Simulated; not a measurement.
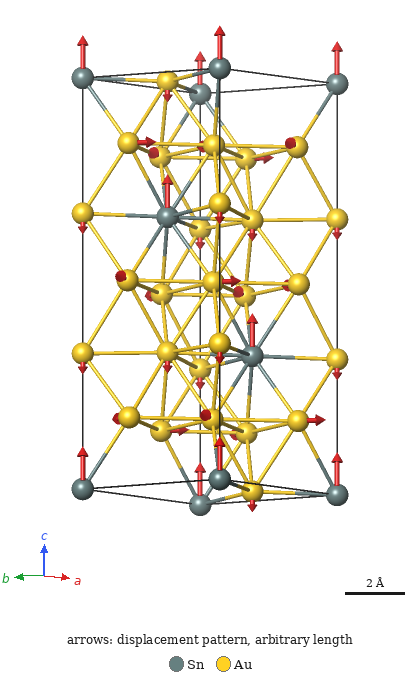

One vibrational mode of crystalline SnAu5 at the zone centre. The red arrows give the relative displacements of the atoms. A ball-and-stick model of the conventional cell (3 times the calculation's cell), seen from a free direction. Lengths and directions refer to the drawn axes.

Theory: DFT LDA, scalar-relativistic, plane waves, PAW. (plane-wave cutoff 420 eV; k-point mesh 12 × 12 × 12; occupations fermi dirac; smearing width 0.15 eV; no spin polarisation)

The frequencies depend somewhat on the k-mesh and the smearing.

Describe the mode and give its frequency.

Answer. This is the A₂ mode at 116 cm⁻¹, optical level 7 of 10, counted from below, infrared-active by symmetry. The kinetic energy is shared as Au 67 %, Sn 33 %. The crystal is a metal, so free carriers screen the infrared response.

The LDA phonon run behind this took 23 min (wall time) on 4 threads of Intel Xeon 6975P-C (Granite Rapids), with a peak memory of 11 GiB. The host was shared with other jobs. The program was a development build.
